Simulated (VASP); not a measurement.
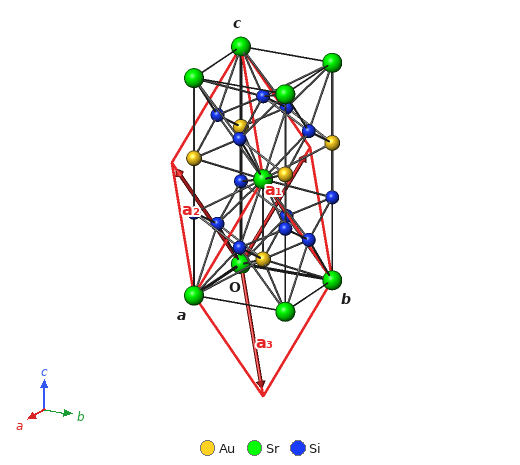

Crystal: SrSi₃Au, the geometry relaxed with VASP, VASP Kohn-Sham DFT of a periodic cell, PBE with TS, VASP PAW PBE potentials, recommended. The conventional cell (thin) and a primitive cell (coloured, vectors a₁, a₂, a₃). Symmetry computed with spglib at a tolerance of 0.002 Å; standard conventional cell.

a = 4.358 Å, b = 4.358 Å, c = 9.836 Å, α = 90.00°, β = 90.00°, γ = 90.00°.

Question: What is the centring, and how are the primitive vectors built?

Answer: I, body-centred tetragonal, with lattice points at (0, 0, 0), (1/2, 1/2, 1/2). a₁ = −1/2 a + 1/2 b + 1/2 c; a₂ = 1/2 a − 1/2 b + 1/2 c; a₃ = 1/2 a + 1/2 b − 1/2 c.

Question: Give the primitive cell's size and content.

Answer: Edges 5.804, 5.804, 5.804 Å; angles 135.89°, 135.89°, 64.15°; volume 93.43 Å³, 1/2 of the conventional cell; 5 of its 10 atoms.

The VASP run behind this (5 atoms in its input) took 15 min on one MPI rank of AMD EPYC 9R45 (Zen 5). Launch command: `mpirun -np 1 vasp_std > vasp.out`. The host was shared with other jobs.
